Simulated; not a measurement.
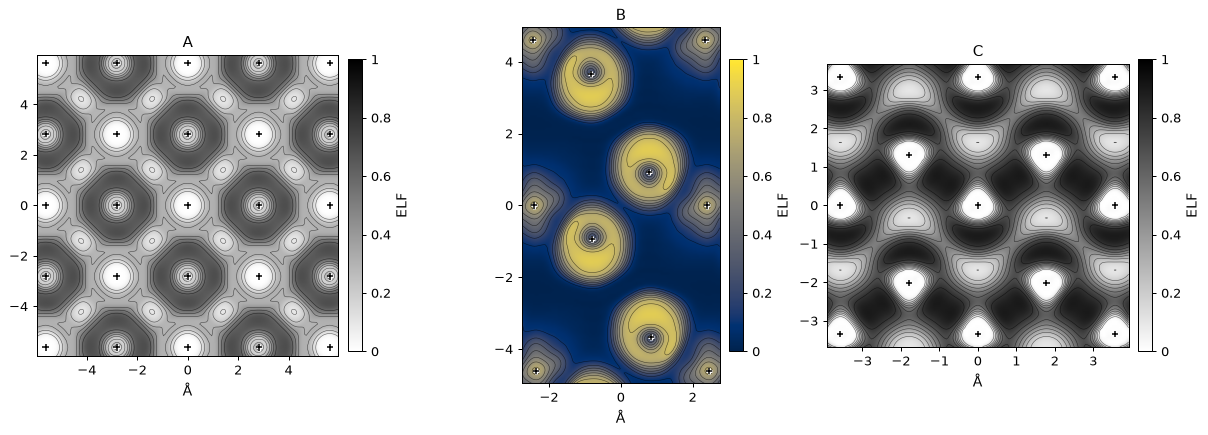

The ELF of 3 systems, each on a plane through atoms (crosses mark nuclei in the plane).

Method: DFT r2SCAN, scalar-relativistic, plane waves, PAW.

System 1: SnAs, the (001) plane of the conventional cell. Space group Fm-3m; changed on purpose from its base cell (volume × 0.94); computed pressure about 5 GPa in this cell; computed without spin polarisation.

```cif
data_structure
_symmetry_space_group_name_H-M 'P 1'
_symmetry_Int_Tables_number 1
_cell_length_a 5.6312
_cell_length_b 5.6312
_cell_length_c 5.6312
_cell_angle_alpha 90.000
_cell_angle_beta 90.000
_cell_angle_gamma 90.000
_cell_volume 178.56
loop_
_atom_site_label
_atom_site_type_symbol
_atom_site_fract_x
_atom_site_fract_y
_atom_site_fract_z
_atom_site_occupancy
Sn1 Sn 0.00000 0.00000 0.00000 1
Sn2 Sn 0.50000 0.50000 0.00000 1
Sn3 Sn 0.50000 0.00000 0.50000 1
Sn4 Sn 0.00000 0.50000 0.50000 1
As1 As 0.50000 0.00000 0.00000 1
As2 As 0.00000 0.50000 0.00000 1
As3 As 0.00000 0.00000 0.50000 1
As4 As 0.50000 0.50000 0.50000 1
```

System 2: P, the (010) plane of the conventional cell. Space group Imma; a cell that goes back to a database of computed crystals (as listed there, or changed since), not necessarily the ambient phase; not relaxed (largest force 0.9 eV/Å).

```
P
1.0
     3.57134    0.00000    0.00000
     0.00000    5.31035    0.00000
     0.00000    0.00000    3.33612
P
4
Direct
  0.00000 0.25000 0.05331
  0.50000 0.75000 0.55331
  0.50000 0.25000 0.44669
  0.00000 0.75000 0.94669
```

System 3: NiO$_{2}$, the (010) plane of the conventional cell. Space group C2/m; a structure from a database of computed crystals, not necessarily the ambient phase; changed on purpose from its base cell (strain -0.0100 x Voigt [0, 0, 0, 1, 0, 0], atoms carried along); computed without spin polarisation.

```
Ni O
1.0
     0.00000    4.80858   -0.02404
    -2.77624    0.00000    0.00000
     0.00000   -0.02303    4.60700
Ni O
2 4
Direct
  0.00000 0.00000 0.50000
  0.50000 0.50000 0.50000
  0.16667 0.50000 0.70390
  0.66667 0.00000 0.70390
  0.33333 0.00000 0.29610
  0.83333 0.50000 0.29610
```

Which map belongs to which system?

Answer. Panel A is system 1, SnAs: the plane holds Sn and As. Sn–As (2.82 Å): the ELF is about 0.55 at the midpoint. Panel B is system 3, NiO$_{2}$: the plane holds Ni and O. Ni–O (1.87 Å): the ELF peaks at about 0.85 in the valence shell of O, 0.6 Å from its nucleus, and is about 0.30 at the midpoint. Panel C is system 2, P: the plane holds P. P–P (2.22 Å): the ELF peaks at about 0.90 between the atoms.

Run times: 3 timed runs behind this (r2SCAN single point; inputs of 2 to 3 atoms) took 24 to 73 s of wall time each, on one thread of AMD EPYC (Zen 3) or Intel Xeon Platinum 8259CL (Skylake/Cascade Lake). Launch command: `dft run input.yaml --threads 1 --pin off --max-ram 2560MiB --backend cpu --events-out ev --progress --plain --runs-dir out`. The hosts were shared, and the program was a development build.
